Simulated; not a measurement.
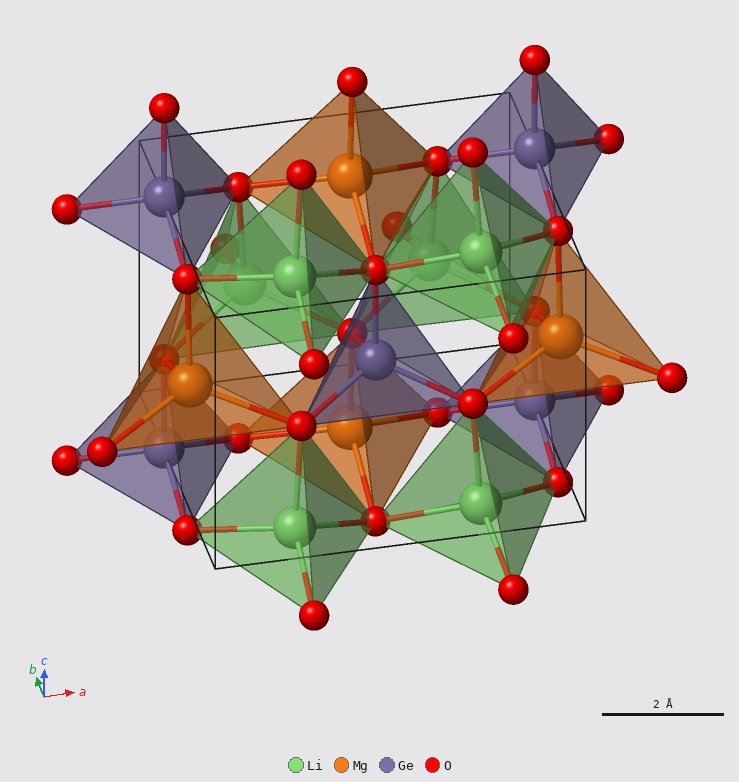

**Figure 1.** The structure (polyhedral view of the cell of the calculation, seen at an oblique angle; polyhedra are completed across the faces of the cell). An atom can appear more than once, as a periodic image.

**Band-structure calculation, with input and output: Li₂MgGeO₄ (part 1 of 2)**

System: Li₂MgGeO₄ (Pmn2₁, 16 atoms in the cell).
Method: DFT PBEsol, spin-orbit coupling, plane waves, PAW.

The structure derives from a Materials Project entry.

### The program's output
```
Engine: dft, x86_64-unknown-linux-gnu
Pseudopotentials: kind: paw_fr
Pseudopotential: Li, paw_fr, valence charge 3, recommended cutoff 420 eV (normal), Li.paw#standard-fr
Pseudopotential: Mg, paw_fr, valence charge 10, recommended cutoff 420 eV (normal), Mg.paw#standard-fr
Pseudopotential: Ge, paw_fr, valence charge 14, recommended cutoff 420 eV (normal), Ge.paw#standard-fr
Pseudopotential: O, paw_fr, valence charge 6, recommended cutoff 420 eV (normal), O.paw#standard-fr
Functional definition: PBEsol
  exchange = pbesol_x
  correlation = pbesol_c
non-collinear run that drives no moment, with spin-orbit: no starting moment large enough to seed its density (crystal.atoms[].spin), no starting occupations that ask for one, no magnetisation constraint and no magnetic field, so the semilocal B_xc is pinned to zero
Crystal: 16 atoms, lattice volume = 172.731 Å³
Basis set: ecut = 420 eV, 3363 PW (Γ), exchange–correlation on 90×80×72 points (8 copies of the dense FFT grid, shifted against one another)
Bands: 140, of which v1, the nominal top of the filled ones, is band 108 counted from 1 (107 counted from 0)
Symmetry: 4 space group operations + 4 with time reversal
Magnetic group: BNS 31.124 (UNI 222), of the structure as read, at distance tolerance 5.6e-5 Å
k-points: 36 of 96 (time reversal used)
Projection manifold: j_resolved (fully-relativistic pseudo-atomic orbitals)
Non-local potential: Li, projectors of the file, l = 0: 3, l = 1: 4, l = 2: 2
Non-local potential: Mg, projectors of the file, l = 0: 3, l = 1: 4, l = 2: 2
Non-local potential: Ge, projectors of the file, l = 0: 2, l = 1: 4, l = 2: 6, l = 3: 2
Non-local potential: O, projectors of the file, l = 0: 2, l = 1: 4, l = 2: 2
PAW form: soft (Blöchl's): semilocal exchange-correlation on the pseudo side does not see the compensation charge
PAW frozen core: Mg, regenerated for the run's functional, and the local potential with it (the file was generated under x = pbe(κ = 0.804, μ = 0.2195149727645171), c = pbe(β = 0.06672455060314922))
PAW frozen core: Ge, regenerated for the run's functional, and the local potential with it (the file was generated under x = pbe(κ = 0.804, μ = 0.2195149727645171), c = pbe(β = 0.06672455060314922))
PAW frozen core: O, regenerated for the run's functional, and the local potential with it (the file was generated under x = pbe(κ = 0.804, μ = 0.2195149727645171), c = pbe(β = 0.06672455060314922))
PAW one-centre angular grid: Li, 110 points (default); XC on 64 Gauss nodes
PAW one-centre angular grid: Mg, 110 points (default); XC on 96 Gauss nodes
PAW one-centre angular grid: Ge, 590 points (default); XC on 64 Gauss nodes
PAW one-centre angular grid: O, 110 points (default); XC on 64 Gauss nodes
Initial density: superposition of atomic densities (chi_scale 0.1, normalization cell, long waves kept (reshape's long-wave potential 0.07 eV rms))
Initial wavefunctions: pseudopotential atomic-orbital guess
Functional: x = pbesol(κ = 0.804, μ = 0.12345679012345678), c = pbesol(β = 0.046)
SCF iter   1: F=—  HF=-17647.946365 eV  |F-HF|=—  |Δ(HF+E_count)|=         —  Δρ=8.64e-2  dr2=8.55e0  dr2_m=0.00e0 (ungated)  ethr=3.10e-3  |M|=0.00e0 ∫|m|=0.00e0 μB  |m|>n=0.0e0 m-floor=0.0e0 τ_xc=0.0e0  β_m=0.30  ⟨swp⟩=6.6  Hψ=24396  notcnv=0  defer=453
preconditioner: auto → Resta (q_TF=auto, 2.523 Å⁻¹)  ε∞=2.8  [insulator: Δε(μ)=4.254 eV  Ē_g=19.521 eV  σ=0.020 eV  W_gap=1.00  n_scr=44 (ndim 8)  ℏωp=25.9 eV  f_vac=0.000  D(μ)=0.00/eV (n_scr^D=0)  ε∞_Penn≈2.8]
spin=Noncollinear: Resta preconditioning applied to the charge; magnetization (m_x, m_y, m_z) channels mix plain (no charge-response kernel on spin).
SCF iter   2: F=—  HF=-17646.203867 eV  |F-HF|=—  |Δ(HF+E_count)|=    1.74e0  Δρ=5.83e-2  dr2=3.82e0  dr2_m=0.00e0 (ungated)  ethr=3.10e-3  |M|=0.00e0 ∫|m|=0.00e0 μB  |m|>n=0.0e0 m-floor=0.0e0 τ_xc=0.0e0  β_m=0.57  ⟨swp⟩=3.0  Hψ=9418  notcnv=0  defer=986
SCF iter   3: F=—  HF=-17645.137422 eV  |F-HF|=—  |Δ(HF+E_count)|=    1.07e0  Δρ=1.18e-2  dr2=2.73e-1  dr2_m=0.00e0 (ungated)  ethr=3.10e-3  |M|=0.00e0 ∫|m|=0.00e0 μB  |m|>n=0.0e0 m-floor=0.0e0 τ_xc=0.0e0  β_m=0.61  ⟨swp⟩=2.6  Hψ=7740  notcnv=0  defer=986
SCF iter   4: F=—  HF=-17645.113962 eV  |F-HF|=—  |Δ(HF+E_count)|=   2.35e-2  Δρ=3.37e-3  dr2=1.92e-2  dr2_m=0.00e0 (ungated)  ethr=2.53e-4  |M|=0.00e0 ∫|m|=0.00e0 μB  |m|>n=0.0e0 m-floor=0.0e0 τ_xc=0.0e0  β_m=0.69  ⟨swp⟩=3.0  Hψ=9841  notcnv=0  defer=996
SCF iter   5: F=—  HF=-17645.122491 eV  |F-HF|=—  |Δ(HF+E_count)|=   8.53e-3  Δρ=1.59e-3  dr2=3.21e-3  dr2_m=0.00e0 (ungated)  ethr=1.77e-5  |M|=0.00e0 ∫|m|=0.00e0 μB  |m|>n=0.0e0 m-floor=0.0e0 τ_xc=0.0e0  β_m=0.69  ⟨swp⟩=2.0  Hψ=7224  notcnv=0  defer=996
SCF iter   6: F=—  HF=-17645.123697 eV  |F-HF|=—  |Δ(HF+E_count)|=   1.21e-3  Δρ=4.97e-4  dr2=3.75e-4  dr2_m=0.00e0 (ungated)  ethr=2.97e-6  |M|=0.00e0 ∫|m|=0.00e0 μB  |m|>n=0.0e0 m-floor=0.0e0 τ_xc=0.0e0  β_m=0.71  ⟨swp⟩=2.0  Hψ=7224  notcnv=0  defer=996
SCF iter   7: F=—  HF=-17645.123977 eV  |F-HF|=—  |Δ(HF+E_count)|=   2.81e-4  Δρ=2.41e-4  dr2=8.27e-5  dr2_m=0.00e0 (ungated)  ethr=3.48e-7  |M|=0.00e0 ∫|m|=0.00e0 μB  |m|>n=0.0e0 m-floor=0.0e0 τ_xc=0.0e0  β_m=0.65  ⟨swp⟩=2.0  Hψ=7084  notcnv=0  defer=996
SCF iter   8: F=—  HF=-17645.123961 eV  |F-HF|=—  |Δ(HF+E_count)|=   1.61e-5  Δρ=7.09e-5  dr2=7.71e-6  dr2_m=0.00e0 (ungated)  ethr=7.65e-8  |M|=0.00e0 ∫|m|=0.00e0 μB  |m|>n=0.0e0 m-floor=0.0e0 τ_xc=0.0e0  β_m=0.73  ⟨swp⟩=2.2  Hψ=6148  notcnv=0  defer=996
SCF iter   9: F=—  HF=-17645.123971 eV  |F-HF|=—  |Δ(HF+E_count)|=   9.45e-6  Δρ=1.61e-5  dr2=4.09e-7  dr2_m=0.00e0 (ungated)  ethr=7.14e-9  |M|=0.00e0 ∫|m|=0.00e0 μB  |m|>n=0.0e0 m-floor=0.0e0 τ_xc=0.0e0  β_m=0.86  ⟨swp⟩=2.0  Hψ=7068  notcnv=0  defer=996
SCF iter  10: F=-17645.123971 eV  HF=-17645.123971 eV  |F-HF|=3.64e-9  |Δ(HF+E_count)|=   6.08e-7  Δρ=4.23e-6  dr2=3.19e-8  dr2_m=0.00e0 (ungated)  ethr=9.26e-11  |M|=0.00e0 ∫|m|=0.00e0 μB  |m|>n=0.0e0 m-floor=0.0e0 τ_xc=0.0e0  ⟨swp⟩=13.2  Hψ=27813  notcnv=0
SCF 1 converged in 10 iterations: F = -17645.123971 eV  dr2 = 3.19e-8
  greatest PAW one-centre occupation: 1.000 electrons in one spin orbital (limit 2), on the Mg atom at site 5 (counted from 0), in its partial waves of l = 0
```

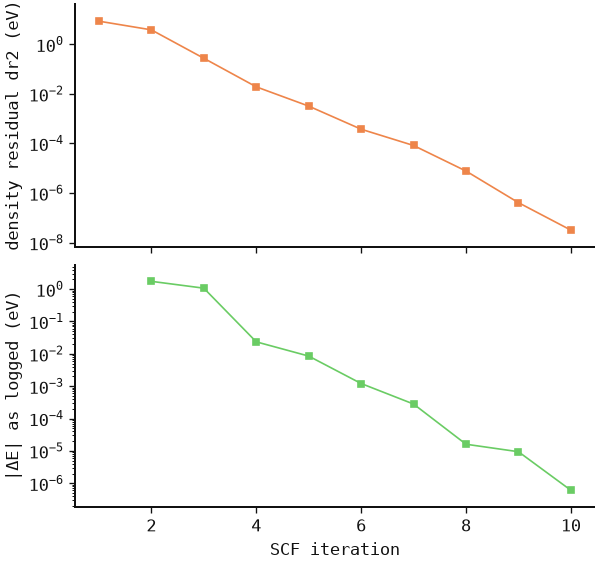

**Figure 2.** Convergence of the self-consistent field: density residual dr2 and size of the energy change against the SCF iteration. The residual falls at every step.

```
NSCF: frozen V_eff on 124 k-points
SCF converged after 10 iterations
Magnetization: |M| = 0.0000 μB,  M = (+0.0000, +0.0000, +0.0000) μB
Absolute magnetization: 0.0000 μB (∫|m|)
  site 0: m = (+0.0000, +0.0000, +0.0000) μB, |m| = 0.0000 μB  (R = 0.80 Å)
  site 1: m = (+0.0000, +0.0000, +0.0000) μB, |m| = 0.0000 μB  (R = 0.80 Å)
  site 2: m = (+0.0000, +0.0000, +0.0000) μB, |m| = 0.0000 μB  (R = 0.80 Å)
  site 3: m = (+0.0000, +0.0000, +0.0000) μB, |m| = 0.0000 μB  (R = 0.80 Å)
  site 4: m = (+0.0000, +0.0000, +0.0000) μB, |m| = 0.0000 μB  (R = 0.81 Å)
  site 5: m = (+0.0000, +0.0000, +0.0000) μB, |m| = 0.0000 μB  (R = 0.81 Å)
  site 6: m = (+0.0000, +0.0000, +0.0000) μB, |m| = 0.0000 μB  (R = 0.73 Å)
  site 7: m = (+0.0000, +0.0000, +0.0000) μB, |m| = 0.0000 μB  (R = 0.73 Å)
  site 8: m = (+0.0000, +0.0000, +0.0000) μB, |m| = 0.0000 μB  (R = 0.73 Å)
  site 9: m = (+0.0000, +0.0000, +0.0000) μB, |m| = 0.0000 μB  (R = 0.73 Å)
  site 10: m = (+0.0000, +0.0000, +0.0000) μB, |m| = 0.0000 μB  (R = 0.73 Å)
  site 11: m = (+0.0000, +0.0000, +0.0000) μB, |m| = 0.0000 μB  (R = 0.73 Å)
  site 12: m = (+0.0000, +0.0000, +0.0000) μB, |m| = 0.0000 μB  (R = 0.73 Å)
  site 13: m = (+0.0000, +0.0000, +0.0000) μB, |m| = 0.0000 μB  (R = 0.73 Å)
  site 14: m = (+0.0000, +0.0000, +0.0000) μB, |m| = 0.0000 μB  (R = 0.73 Å)
  site 15: m = (+0.0000, +0.0000, +0.0000) μB, |m| = 0.0000 μB  (R = 0.73 Å)
Free energy (F): -17645.123971 eV
Harris-Foulkes:  -17645.123971 eV  (|F-HF|=3.64e-9)
Internal energy: -17645.123971 eV  (E = F + TS)
E sigma→0 (E₀):  -17645.123971 eV
Fermi energy:    6.063963 eV
--- Per-component energies (eV) ---
  E_band       = -1430.585853
  E_kinetic    = 1874.327425
  E_local      = -11983.495051  (includes V_loc(G=0)·N_el)
  E_nonlocal   = 1301.108428
  E_hartree    = 4710.853240
  E_xc         = -837.297376
  E_vxc        = -1013.613736  (∫ρ·V_xc dr)
  E_paw        = -5830.512152  (= ΣΔE_a)
  E_vpaw       = -1030.641921  (= ΣTr[D̂ρ^β])
  E_aug_tail   = 0.020351  (compensation charges beyond the density's cutoff)
  E_ewald      = -6882.371401
  E_core_change = 2.242565  (= ΣΔE_core)
  E_smearing   = -0.000000  (= −TS)
  E_closure    = -0.000000  (closes the sum)
  Σ components = -17645.123971   (vs F -17645.123971, Δ=0.00e0)
--- Forces (eV/Å), atoms counted from 1 ---
  atom   1  Li    -0.00143766    -0.00174747     0.00038562
  atom   2  Li     0.00143766     0.00174747     0.00038562
  atom   3  Li    -0.00143766     0.00174747     0.00038562
  atom   4  Li     0.00143766    -0.00174747     0.00038562
  atom   5  Mg     0.00000000     0.00159417     0.00200719
  atom   6  Mg     0.00000000    -0.00159417     0.00200719
  atom   7  Ge     0.00000000    -0.00437584     0.00157706
  atom   8  Ge     0.00000000     0.00437584     0.00157706
  atom   9  O      0.00000000     0.00008608    -0.00032159
  atom  10  O      0.00000000    -0.00008608    -0.00032159
  atom  11  O     -0.00064125     0.00267461    -0.00127384
  atom  12  O      0.00064125    -0.00267461    -0.00127384
  atom  13  O     -0.00064125    -0.00267461    -0.00127384
  atom  14  O      0.00064125     0.00267461    -0.00127384
  atom  15  O      0.00000000     0.00339423    -0.00154280
  atom  16  O      0.00000000    -0.00339423    -0.00154280
  max |Σ_I F_I| component: 1.13e-4 eV/Å
--- Stress (GPa, compression-positive) ---
        0.004301       0.000000       0.000000
        0.000000       0.003632       0.000000
        0.000000       0.000000      -0.013079
  P = ⅓ Tr σ = -0.0017 GPa (-0.017 kbar)
--- Band table (eV; the first three rows and the last of 36) ---
  k-point 0: bands = ["-67.4601", "-67.4601", "-67.4601", "-67.4601", "-36.9311", "-36.9311", "-36.9236", "-36.9236", "-36.9220", "-36.9220", "-36.9148", "-36.9148", "-34.6084", "-34.6084", "-34.6082", "-34.6082", "-34.3319", "-34.3319", "-34.3318", "-34.3318", "-34.3108", "-34.3108", "-34.3106", "-34.3106", "-18.7410", "-18.7410", "-18.7404", "-18.7404", "-18.7378", "-18.7378", "-18.7363", "-18.7363", "-18.2542", "-18.2542", "-18.2534", "-18.2534", "-18.0871", "-18.0871", "-18.0867", "-18.0867", "-18.0762", "-18.0762", "-18.0750", "-18.0750", "-13.2705", "-13.2705", "-12.8701", "-12.8701", "-11.6293", "-11.6293", "-11.6122", "-11.6122", "-11.4859", "-11.4859", "-11.4729", "-11.4729", "-11.4612", "-11.4612", "-11.3395", "-11.3395", "-1.7754", "-1.7754", "-1.7376", "-1.7376", "0.0928", "0.0928", "0.4458", "0.4458", "0.7403", "0.7403", "0.7717", "0.7717", "0.8146", "0.8146", "1.2726", "1.2726", "2.3758", "2.3758", "2.4465", "2.4465", "2.4863", "2.4863", "2.6821", "2.6821", "2.8537", "2.8537", "2.9873", "2.9873", "3.1254", "3.1254", "3.2182", "3.2182", "3.3295", "3.3295", "3.5337", "3.5337", "3.6053", "3.6053", "3.7081", "3.7081", "3.8990", "3.8990", "4.0130", "4.0130", "4.0643", "4.0643", "4.0673", "4.0673", "8.0102", "8.0102", "10.6564", "10.6564", "12.0010", "12.0010", "12.3242", "12.3242", "12.7273", "12.7273", "12.9117", "12.9117", "13.0224", "13.0224", "13.1729", "13.1729", "13.9626", "13.9626", "14.0812", "14.0812", "14.2364", "14.2364", "15.4758", "15.4758", "15.8356", "15.8356", "15.9426", "15.9426", "16.2770", "16.2770", "16.3337", "16.3337"]
```

Cost: the PBEsol single point with spin-orbit coupling behind this (16 atoms in its input) took 4.8 min (wall time) on 8 threads of Intel Xeon at 2.5 GHz (Skylake/Cascade Lake), with a peak memory of 5.1 GiB. Launch command: `dft run input.yaml --threads 8 --pin off --max-ram 22528MiB --backend cpu --events-out ev --progress --plain --runs-dir out`. The host was shared, so the time is rough. The program was a development build.
